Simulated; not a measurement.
# InAgS2: varying the input

The task: vary one input for InAgS2 at random, run each variation, and where one fails, undo its changes one group at a time.

Method: DFT PBE, scalar-relativistic, plane waves, PAW for the reference; the trials change it, as their inputs show.

6 further runs of the same task are left out: 6 set aside as unsound or not needed.

**1. The structure to begin with**

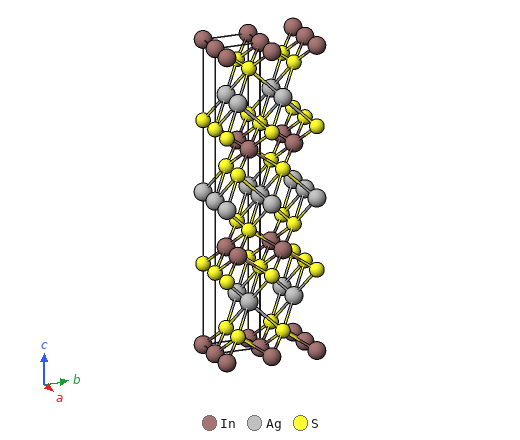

Start, viewed slightly off an axis; indium brown, silver light grey, sulfur yellow. 2×2×1 cells are drawn. Atoms on the faces are drawn again on the opposite ones. The cell drawn here is the conventional one.

Coordinates:

```
In Ag S
1.0
     1.87995    1.08539    6.45476
    -1.87995    1.08539    6.45476
     0.00000   -2.17077    6.45476
In Ag S
1 1 2
Direct
  0.00000 0.00000 0.00000
  0.50000 0.50000 0.50000
  0.73500 0.73500 0.73500
  0.26500 0.26500 0.26500
```

The structure comes from the Crystallography Open Database; it is used as listed.

**2. The reference input**

Contents of input.yaml:

```yaml
crystal:
  lattice:
    - [1.8799455725, 1.0853870823, 6.4547556852]
    - [-1.8799455725, 1.0853870823, 6.4547556852]
    - [0.0, -2.1707741647, 6.4547556852]
  atoms:
    - { symbol: In, position: [0.0, 0.0, 0.0] }
    - { symbol: Ag, position: [0.5, 0.5, 0.5] }
    - { symbol: S, position: [0.735, 0.735, 0.735] }
    - { symbol: S, position: [0.265, 0.265, 0.265] }
basis:
  ecutwfc: 420
kpoints:
  mp_grid: { grid: [6, 6, 6] }
hamiltonian:
  xc: pbe
scf:
  occupations: { method: gaussian, width: 0.1 }
output:
  forces: true
  stress: true
  eigenvalues: true
```

It was run beforehand and gave: -3748.3801 eV/atom at zero smearing, pressure 7.19 GPa, largest force 1.900 eV/Å, gap on the mesh 0.65 eV, in 6 SCF cycles and 5.3 s.

The inputs are trials, many of them unsound on purpose. Their numbers show the effect of the settings and aren't properties of the material. Energies are extrapolated to zero smearing. Many trials also carry a cap on SCF cycles, which stays when other changes are undone.

**3. Trial 1**

Edit input.yaml of step 2 so:

```diff
@@ -11,3 +11,3 @@
 basis:
-  ecutwfc: 420
+  ecutwfc: "35 Ry"
 kpoints:
@@ -16,2 +16,3 @@
   xc: pbe
+  dispersion: d3bj
 scf:
@@ -22 +23,2 @@
   eigenvalues: true
+accuracy: low
```

The run is started by

```
> dft run input.yaml --threads 1 --pin off --max-ram 1331MiB --backend cpu --events-out ev --progress --plain --runs-dir out
```

The program printed, cut to the lines that bear on the results:

```text
Warning: RAYON_NUM_THREADS=1 ignored (pool sized by the plan → 1); use --threads N
[...]
Pseudopotentials: kind: paw
Pseudopotential: In, paw, valence charge 13, recommended cutoff 420 eV (normal), In.paw
Pseudopotential: Ag, paw, valence charge 19, recommended cutoff 420 eV (normal), Ag.paw
Pseudopotential: S, paw, valence charge 6, recommended cutoff 420 eV (normal), S.paw
Functional definition: PBE
[...]
Crystal: 4 atoms, lattice volume = 79.024 Å³
Basis set: ecut = 476.19925930478996 eV, 1883 PW (Γ), FFT grids on a1−a3, a2−a3, a3, exchange–correlation on 54×54×100 points (8 copies of the dense FFT grid, shifted against one another)
Bands: 27, of which v1, the nominal top of the filled ones, is band 22 counted from 1 (21 counted from 0)
Symmetry: 12 space group operations
Space group: R-3m (ITA 166), of the structure as read, at distance tolerance 4.3e-5 Å
k-points: 32 of 216
[...]
SCF iter   1: F=—  HF=-14995.090677 eV  |F-HF|=—  |Δ(HF+E_count)|=         —  Δρ=1.36e-3  dr2=1.04e-3  ethr=1.77e-3  ⟨swp⟩=5.7  Hψ=3565  notcnv=0
[...]
SCF iter   6: F=-14995.090759 eV  HF=-14995.090759 eV  |F-HF|=6.67e-9  |Δ(HF+E_count)|=   3.90e-7  Δρ=8.64e-6  dr2=8.73e-8  ethr=2.27e-10  ⟨swp⟩=8.3  Hψ=3940  notcnv=0
[...]
SCF converged after 6 iterations
Free energy (F): -14995.090759 eV
[...]
E sigma→0 (E₀):  -14995.090759 eV
Entropy (-TS):   -0.000000 eV (-0.000 meV/atom)
Fermi energy:    10.084418 eV
[...]
--- Forces (eV/Å), atoms counted from 1 ---
  atom   1  In     0.00000000     0.00000000     0.00000000
  atom   2  Ag     0.00000000     0.00000000     0.00000000
  atom   3  S      0.00000000    -0.00000000     1.89482367
  atom   4  S      0.00000000     0.00000000    -1.89482367
[...]
--- Stress (GPa, compression-positive) ---
        3.801999       0.000000       0.000000
        0.000000       3.801999      -0.000000
        0.000000      -0.000000       4.271733
  P = ⅓ Tr σ = 3.9586 GPa (39.586 kbar)
--- Band table (eV; the first three rows and the last of 32) ---
  k-point 0: bands = ["-80.6597", "-44.1966", "-44.1688", "-44.1688", "-4.6080", "-4.5014", "-4.5014", "-4.2914", "-4.2914", "-3.9938", "-2.5021", "4.0873", "6.4224", "6.4224", "6.7419", "6.8836", "6.8836", "8.3988", "8.3988", "8.4925", "9.3139", "9.3139", "10.5462", "12.9135", "14.9899", [...]
[...]
```

Wall time 4.5 s (1 thread of an Arm CPU, shared host); peak memory 0.37 GiB.

The run converges in 6 SCF iterations on 32 irreducible k-points: pressure 3.96 GPa, largest force 1.895 eV/Å, gap between the k-points 0.65 eV.

**4. Trial 2**

Contents of input.yaml:

```yaml
crystal:
  lattice:
    - [1.8130485072, 1.0467640437, 6.2250659439]
    - [-1.8130485072, 1.0467640437, 6.2250659439]
    - [0.0, -2.0935280874, 6.2250659438]
  atoms:
    - { symbol: In, position: [0.0, 0.0, 0.0] }
    - { symbol: Ag, position: [0.5, 0.5, 0.5] }
    - { symbol: S, position: [0.735, 0.735, 0.735] }
    - { symbol: S, position: [0.265, 0.265, 0.265] }
  symmetry: { detect: false }
basis:
  ecutwfc: "12 Ha"
kpoints:
  mp_grid: { grid: [3, 3, 3] }
hamiltonian:
  xc: pbe
  hubbard: { sites: [{ species: In, l: d, u_eff: 5.3 }], projectors: atomic }
scf:
  occupations: { method: gaussian, width: 0.1 }
output:
  forces: true
  stress: true
  eigenvalues: true
```

The run is started by

```
> dft run input.yaml --threads 1 --pin off --max-ram 1331MiB --backend cpu --events-out ev --progress --plain --runs-dir out
```

The program printed, cut to the lines that bear on the results:

```text
Warning: basis.ecutwfc = 326.536634951856 eV is below the records' recommended 420 eV, and the density's cutoff is lower with it unless basis.ecutrho_ratio is high enough to keep the records' density cutoff: compare with a run at a higher cutoff
Warning: RAYON_NUM_THREADS=1 ignored (pool sized by the plan → 1); use --threads N
[...]
Pseudopotentials: kind: paw
Pseudopotential: In, paw, valence charge 13, recommended cutoff 420 eV (normal), In.paw
Pseudopotential: Ag, paw, valence charge 19, recommended cutoff 420 eV (normal), Ag.paw
Pseudopotential: S, paw, valence charge 6, recommended cutoff 420 eV (normal), S.paw
Functional definition: PBE
[...]
Crystal: 4 atoms, lattice volume = 70.885 Å³
Basis set: ecut = 326.536634951856 eV, 967 PW (Γ), FFT grids on a1−a3, a2−a3, a3, exchange–correlation on 48×48×80 points (8 copies of the dense FFT grid, shifted against one another)
Bands: 27, of which v1, the nominal top of the filled ones, is band 22 counted from 1 (21 counted from 0)
Symmetry: 1 space group operations
k-points: 14 of 27 (time reversal used)
[...]
SCF iter   1: F=—  HF=-14992.708071 eV  |F-HF|=—  |Δ(HF+E_count)|=         —  Δρ=3.69e-2  dr2=1.10e0  ethr=2.48e-3  ⟨swp⟩=1.0  Hψ=1983  notcnv=0
[...]
SCF iter   8: F=-14992.435478 eV  HF=-14992.435478 eV  |F-HF|=4.42e-10  |Δ(HF+E_count)|=   4.65e-7  Δρ=3.50e-6  dr2=8.81e-9  ethr=2.27e-10  ⟨swp⟩=9.2  Hψ=1728  notcnv=0
[...]
SCF converged after 8 iterations
Free energy (F): -14992.435478 eV
[...]
E sigma→0 (E₀):  -14992.435478 eV
Fermi energy:    12.218060 eV
[...]
--- Forces (eV/Å), atoms counted from 1 ---
  atom   1  In     0.00000004    -0.00000002    -0.00000009
  atom   2  Ag     0.00000010     0.00000011    -0.00000004
  atom   3  S      0.00000004    -0.00000002     2.82233999
  atom   4  S     -0.00000005     0.00000004    -2.82233978
[...]
--- Stress (GPa, compression-positive) ---
       23.125640       0.000000       0.000000
        0.000000      23.125640      -0.000000
        0.000000      -0.000000      19.473188
  P = ⅓ Tr σ = 21.9082 GPa (219.082 kbar)
--- Band table (eV; the first three rows and the last of 14) ---
[... band rows left out ...]
[...]
Occupation matrices written to <dir>
```

Run time: 3.1 s. Hardware: 1 thread of an Arm CPU, shared host; peak memory 0.29 GiB.

The run converges in 8 SCF iterations on 14 irreducible k-points: pressure 21.91 GPa, largest force 2.822 eV/Å, gap between the k-points 1.62 eV. It warns that the cutoff lies under the recommended one. Under a U the state reached may not be the lowest.

**5. Trial 3**

Edit input.yaml of step 2 so:

```diff
@@ -18,2 +18,4 @@
   occupations: { method: gaussian, width: 0.1 }
+  lower_state_search: true
+  max_iter: 70
 output:
```

The run is started by

```
> dft run input.yaml --threads 1 --pin off --max-ram 1331MiB --backend cpu --events-out ev --progress --plain --runs-dir out
```

The program printed:

```text
Error: YAML parse error: error: line 19 column 3: unknown variant `true`, expected one of off, light, standard, full
  --> <input>:19:3
   |
17 | scf:
18 |   occupations: { method: gaussian, width: 0.1 }
19 |   lower_state_search: true
   |   ^ unknown variant `true`, expected one of off, light, standard, full
20 |   max_iter: 70
21 | output:
   |
```

Run time: 0.01 s. Hardware: 1 thread, shared host; peak memory 0.05 GiB.

The program refuses the input.

With the search for lower states set back no drawn change is left, and the reference run shows that this converges.

**6. Trial 4**

Edit input.yaml of step 2 so:

```diff
@@ -11,3 +11,3 @@
 basis:
-  ecutwfc: 420
+  ecutwfc: "30 Ry"
 kpoints:
```

The run is started by

```
> dft run input.yaml --threads 1 --pin off --max-ram 1331MiB --backend cpu --events-out ev --progress --plain --runs-dir out
```

The program printed, cut to the lines that bear on the results:

```text
Warning: basis.ecutwfc = 408.17079368981996 eV is below the records' recommended 420 eV, and the density's cutoff is lower with it unless basis.ecutrho_ratio is high enough to keep the records' density cutoff: compare with a run at a higher cutoff
Warning: RAYON_NUM_THREADS=1 ignored (pool sized by the plan → 1); use --threads N
[...]
Pseudopotentials: kind: paw
Pseudopotential: In, paw, valence charge 13, recommended cutoff 420 eV (normal), In.paw
Pseudopotential: Ag, paw, valence charge 19, recommended cutoff 420 eV (normal), Ag.paw
Pseudopotential: S, paw, valence charge 6, recommended cutoff 420 eV (normal), S.paw
Functional definition: PBE
[...]
Crystal: 4 atoms, lattice volume = 79.024 Å³
Basis set: ecut = 408.17079368981996 eV, 1491 PW (Γ), FFT grids on a1−a3, a2−a3, a3, exchange–correlation on 50×50×90 points (8 copies of the dense FFT grid, shifted against one another)
Bands: 27, of which v1, the nominal top of the filled ones, is band 22 counted from 1 (21 counted from 0)
Symmetry: 12 space group operations
Space group: R-3m (ITA 166), of the structure as read, at distance tolerance 4.3e-5 Å
k-points: 32 of 216
[...]
SCF iter   1: F=—  HF=-14993.519160 eV  |F-HF|=—  |Δ(HF+E_count)|=         —  Δρ=1.35e-3  dr2=1.09e-3  ethr=1.77e-3  ⟨swp⟩=5.5  Hψ=3473  notcnv=0
[...]
SCF iter   6: F=-14993.519230 eV  HF=-14993.519230 eV  |F-HF|=2.77e-8  |Δ(HF+E_count)|=   3.64e-7  Δρ=7.08e-6  dr2=5.54e-8  ethr=2.27e-10  ⟨swp⟩=7.5  Hψ=3753  notcnv=0
[...]
SCF converged after 6 iterations
Free energy (F): -14993.519230 eV
[...]
E sigma→0 (E₀):  -14993.519230 eV
Entropy (-TS):   -0.000000 eV (-0.000 meV/atom)
Fermi energy:    10.084781 eV
[...]
--- Forces (eV/Å), atoms counted from 1 ---
  atom   1  In    -0.00000000    -0.00000000     0.00000000
  atom   2  Ag     0.00000000     0.00000000    -0.00000000
  atom   3  S      0.00000000    -0.00000000     1.90033695
  atom   4  S      0.00000000     0.00000000    -1.90033695
[...]
--- Stress (GPa, compression-positive) ---
        7.054503       0.000000       0.000000
        0.000000       7.054503      -0.000000
        0.000000      -0.000000       7.452923
  P = ⅓ Tr σ = 7.1873 GPa (71.873 kbar)
--- Band table (eV; the first three rows and the last of 32) ---
[... band rows left out ...]
[...]
```

Run time: 3.9 s. Hardware: 1 thread of an Arm CPU, shared host; peak memory 0.36 GiB.

The run converges in 6 SCF iterations on 32 irreducible k-points: energy 0.26 meV per atom above the reference, pressure 7.19 GPa, largest force 1.900 eV/Å, gap between the k-points 0.65 eV. It warns that the cutoff lies under the recommended one.

**7. Trial 5**

Edit input.yaml of step 2 so:

```diff
@@ -10,2 +10,3 @@
     - { symbol: S, position: [0.265, 0.265, 0.265] }
+total_charge: 0.25
 basis:
@@ -13,7 +14,10 @@
 kpoints:
-  mp_grid: { grid: [6, 6, 6] }
+  mp_grid: { grid: [3, 3, 3], shift: [0.47, 0.63, 0.2] }
 hamiltonian:
-  xc: pbe
+  xc: lda
 scf:
-  occupations: { method: gaussian, width: 0.1 }
+  occupations: { method: tetrahedron }
+  lower_state_search: standard
+  max_iter: 80
+  convergence: { dr2_threshold: "1e-8 eV" }
 output:
```

The run is started by

```
> dft run input.yaml --threads 1 --pin off --max-ram 1331MiB --backend cpu --events-out ev --progress --plain --runs-dir out
```

The program printed, cut to the lines that bear on the results:

```text
Warning: output.forces, output.stress, relax.cell or npt_langevin: where a Kohn–Sham band that disperses or a degenerate level is filled in part under the method tetrahedron, the forces or the stress that this run publishes need not agree with its energy (scf.occupations.method in the [...]
Warning: crystal.symmetry: narrowed to the stabiliser of the k-point mesh — unitary ops 12 → 2; excluded 10 operations that carry the 3×3×3 mesh (shift [0.47, 0.63, 0.2]) neither onto itself nor onto its reverse (the run samples exactly the mesh kpoints.mp_grid names, as under [...]
Warning: output.stress: scf.convergence.dr2_threshold = 1e-8 eV is looser than the 4e-10 eV advised for a printed stress (1e-10 eV for each atom of the cell: 4). What an SCF threshold leaves in a stress goes as its square root, and in the free energy as the threshold itself, and one [...]
Warning: RAYON_NUM_THREADS=1 ignored (pool sized by the plan → 1); use --threads N
[...]
band count auto-derived: 29 (N_el = 43.8; filled up to band 22; 27 by the electrons, moments and atoms)
[...]
Pseudopotentials: kind: paw
Pseudopotential: In, paw, valence charge 13, recommended cutoff 420 eV (normal), In.paw
Pseudopotential: Ag, paw, valence charge 19, recommended cutoff 420 eV (normal), Ag.paw
[...]
Basis set: ecut = 420 eV, 1539 PW (Γ), FFT grids on a1−a3, a2−a3, a3
Bands: 29, of which v1, the nominal top of the filled ones, is band 22 counted from 1 (21 counted from 0)
Symmetry: 2 space group operations
k-points: 27
[...]
SCF iter   1: F=—  HF=-14657.986791 eV  |F-HF|=—  |Δ(HF+E_count)|=         —  Δρ=1.97e-2  dr2=4.39e-1  ethr=1.77e-3  ⟨swp⟩=6.3  Hψ=3489  notcnv=0
[...]
SCF iter   9: F=-14657.865933 eV  HF=-14657.865933 eV  |F-HF|=2.26e-9  |Δ(HF+E_count)|=   2.26e-8  Δρ=2.16e-6  dr2=5.17e-9  ethr=2.29e-11  ⟨swp⟩=7.2  Hψ=3239  notcnv=0
[...]
SCF converged after 9 iterations
Stability not checked: this state was not tested for a lower state beside it, because cold or Methfessel-Paxton smearing, or corrected tetrahedra, fill the levels in a way that the test cannot read (fill_not_monotonic; see scf.lower_state_search)
Free energy (F): -14657.865933 eV
[...]
E sigma→0 (E₀):  -14657.865933 eV
Entropy (-TS):   -0.002089 eV (-0.522 meV/atom)
Fermi energy:    9.062199 eV
[...]
--- Forces (eV/Å), atoms counted from 1 ---
  atom   1  In     0.00000000     0.00000000     0.00000000
  atom   2  Ag     0.00000000     0.00000000     0.00000000
  atom   3  S      0.01758705     0.08235669     1.88550821
  atom   4  S     -0.01758705    -0.08235669    -1.88550821
[...]
--- Stress (GPa, compression-positive) ---
        0.653138       0.640662       0.219299
        0.640662      -1.354396       0.502676
        0.219299       0.502676      -0.759681
  P = ⅓ Tr σ = -0.4870 GPa (-4.870 kbar)
--- Band table (eV; the first three rows and the last of 27) ---
[...]
```

It took 4.6 s on 1 thread, shared host; peak memory 0.36 GiB.

The run converges in 9 SCF iterations on 27 irreducible k-points: pressure -0.49 GPa (with the neutralising background of the charged cell), largest force 1.887 eV/Å, no gap on the mesh. It warns that the mesh lowers the symmetry; that forces and stress under tetrahedra may miss the energy's slope; that the typed SCF threshold is loose for the stress.

**8. Trial 6**

Edit input.yaml of step 2 so:

```diff
@@ -15,5 +15,6 @@
 hamiltonian:
-  xc: pbe
+  xc: pbesol
 scf:
-  occupations: { method: gaussian, width: 0.1 }
+  occupations: { method: cold, width: 0.19 }
+  max_iter: 100
 output:
```

The run is started by

```
> dft run input.yaml --threads 1 --pin off --max-ram 1331MiB --backend cpu --events-out ev --progress --plain --runs-dir out
```

The program printed, cut to the lines that bear on the results:

```text
Warning: RAYON_NUM_THREADS=1 ignored (pool sized by the plan → 1); use --threads N
[...]
Pseudopotentials: kind: paw
Pseudopotential: In, paw, valence charge 13, recommended cutoff 420 eV (normal), In.paw
Pseudopotential: Ag, paw, valence charge 19, recommended cutoff 420 eV (normal), Ag.paw
Pseudopotential: S, paw, valence charge 6, recommended cutoff 420 eV (normal), S.paw
Functional definition: PBEsol
[...]
Crystal: 4 atoms, lattice volume = 79.024 Å³
Basis set: ecut = 420 eV, 1539 PW (Γ), FFT grids on a1−a3, a2−a3, a3, exchange–correlation on 54×54×96 points (8 copies of the dense FFT grid, shifted against one another)
Bands: 27, of which v1, the nominal top of the filled ones, is band 22 counted from 1 (21 counted from 0)
Symmetry: 12 space group operations
Space group: R-3m (ITA 166), of the structure as read, at distance tolerance 4.3e-5 Å
k-points: 32 of 216
[...]
E sigma→0 (E₀):  -14818.585895 eV
Fermi energy:    9.989802 eV
Smearing:        width narrowed from 0.1900 eV (input) to 0.0780 eV after iteration 7, whose occupations did not sum to the number of electrons (Fermi level in a gap)
Step filling:    the computed levels leave a gap of 0.5674 eV = 7.3 smearing widths at the electron count; against every level under it full and every level over it empty, smearing changes F+E_penalty+E_count by -2.03e-8 meV and its σ→0 estimate by -1.50e-6 meV
[...]
--- Forces (eV/Å), atoms counted from 1 ---
  atom   1  In    -0.00000000     0.00000000     0.00000000
  atom   2  Ag    -0.00000000     0.00000000    -0.00000000
  atom   3  S      0.00000000    -0.00000000     1.84256496
  atom   4  S      0.00000000     0.00000000    -1.84256496
[...]
--- Stress (GPa, compression-positive) ---
        2.714337       0.000000       0.000000
        0.000000       2.714337      -0.000000
        0.000000      -0.000000       2.985969
  P = ⅓ Tr σ = 2.8049 GPa (28.049 kbar)
--- Band table (eV; the first three rows and the last of 32) ---
[... band rows left out ...]
[...]
```

Wall time 7.4 s (1 thread of an Arm CPU, shared host); peak memory 0.37 GiB.

The run converges in 11 SCF iterations on 32 irreducible k-points: pressure 2.80 GPa, largest force 1.843 eV/Å, gap between the k-points 0.57 eV.

**9. Trial 7**

Edit input.yaml of step 2 so:

```diff
@@ -10,4 +10,3 @@
     - { symbol: S, position: [0.265, 0.265, 0.265] }
-basis:
-  ecutwfc: 420
+basis: {}
 kpoints:
@@ -16,2 +15,3 @@
   xc: pbe
+  dispersion: d4
 scf:
```

The run is started by

```
> dft run input.yaml --threads 1 --pin off --max-ram 1331MiB --backend cpu --events-out ev --progress --plain --runs-dir out
```

The program printed, cut to the lines that bear on the results:

```text
[...]
SCF converged after 6 iterations
Free energy (F): -14995.175000 eV
[...]
E sigma→0 (E₀):  -14995.175000 eV
Entropy (-TS):   -0.000000 eV (-0.000 meV/atom)
Fermi energy:    10.084704 eV
[...]
--- Forces (eV/Å), atoms counted from 1 ---
  atom   1  In    -0.00000000     0.00000000     0.00000000
  atom   2  Ag     0.00000000     0.00000000    -0.00000000
  atom   3  S      0.00000000    -0.00000000     1.89407490
  atom   4  S      0.00000000     0.00000000    -1.89407490
[...]
--- Stress (GPa, compression-positive) ---
        3.827051       0.000000       0.000000
        0.000000       3.827051      -0.000000
        0.000000      -0.000000       4.316163
  P = ⅓ Tr σ = 3.9901 GPa (39.901 kbar)
--- Band table (eV; the first three rows and the last of 32) ---
  k-point 0: bands = ["-80.6563", "-44.1947", "-44.1668", "-44.1668", "-4.6074", "-4.5006", "-4.5006", "-4.2904", "-4.2904", "-3.9934", "-2.5018", "4.0875", "6.4229", "6.4229", "6.7424", "6.8841", "6.8841", "8.3993", "8.3993", "8.4930", "9.3142", "9.3142", "10.5463", "12.9139", "14.9902", [...]
[...]
```

Run time: 4.1 s. Hardware: 1 thread of an Arm CPU, shared host; peak memory 0.36 GiB.

The run converges in 6 SCF iterations on 32 irreducible k-points: pressure 3.99 GPa, largest force 1.894 eV/Å, gap between the k-points 0.65 eV.

**10. The trials side by side**

| trial | keys drawn | first outcome | set back | last run, energy against the reference (per atom) | its CPU time |
| --- | --- | --- | --- | --- | --- |
| 1 | the dispersion correction, the wavefunction cutoff, the grid and accuracy keys | converged | none | n/a | 4.5 s |
| 2 | the Hubbard term, the structure, the wavefunction cutoff, the k-points, the symmetry keys | converged | none | n/a | 3.1 s |
| 3 | the search for lower states | refused | the search for lower states | n/a | under 0.1 s |
| 4 | the wavefunction cutoff | converged | none | 0.26 meV | 3.9 s |
| 5 | the charge, the SCF limits, the k-points, the occupations, the search for lower states, the spin settings, the functional | converged | none | n/a | 4.6 s |
| 6 | the SCF limits, the occupations, the functional | converged | none | n/a | 7.4 s |
| 7 | the dispersion correction, the wavefunction cutoff | converged | none | n/a | 4.1 s |

Of the 7 drawn inputs in this table 6 converged at once. Energies (at zero smearing) are compared only where functional, U, dispersion, potentials, charge, fields and number of atoms are the reference's. These settings were drawn at random to show what each does; none of the numbers is a converged property of the crystal.
